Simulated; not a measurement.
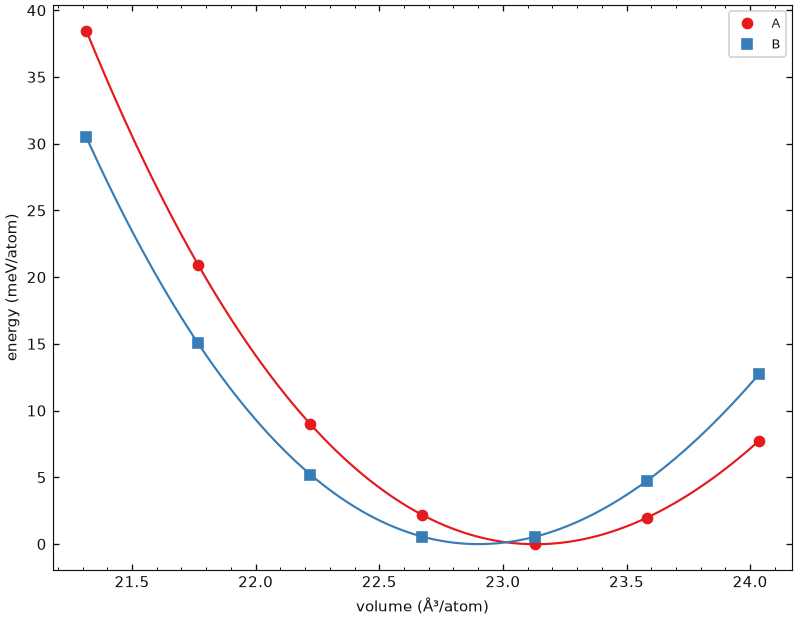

The figure compares two calculations of the energy against volume, each curve from its own zero. The first is for AlAs, space group F-43m (No. 216).

The cell holds 2 atoms.

Calculation: plane-wave DFT, no spin polarisation; energies at scaled volumes of the given cell, shape and fractions fixed, counted from the fit's minimum, third-order Birch-Murnaghan fit. Level: CAM-B3LYP.

| setting | value |
| --- | --- |
| k mesh | 4×4×4 |
| occupations | Fermi–Dirac |
| smearing width | 0.05 eV |
| potentials | built-in PAW |
| wave cutoff | 420 eV |
| density cutoff | 1680 eV |

In the second, the level changes from CAM-B3LYP to wPBEh.

Which of A and B is the second calculation, and what did the change do?

A. The equilibrium volume rises from 22.90 to 23.13 Å³/atom (+1.0 %) and the bulk modulus falls from 78.8 to 75.1 GPa (−4.7 %).

For CAM-B3LYP, limits of the calculation: coarse k mesh; the functional was run on potentials made for another functional.

For wPBEh, limits of the calculation: coarse k mesh.

V0 and the bulk modulus come from third-order Birch–Murnaghan fits.

Timing: 16 timed runs behind this (inputs of 2 atoms) needed 5.6 to 69 s of wall time each (median 9.3 s), on 2 threads of Arm Neoverse V1 or Arm Neoverse V2. The hosts were shared with other jobs. The program was a development build.
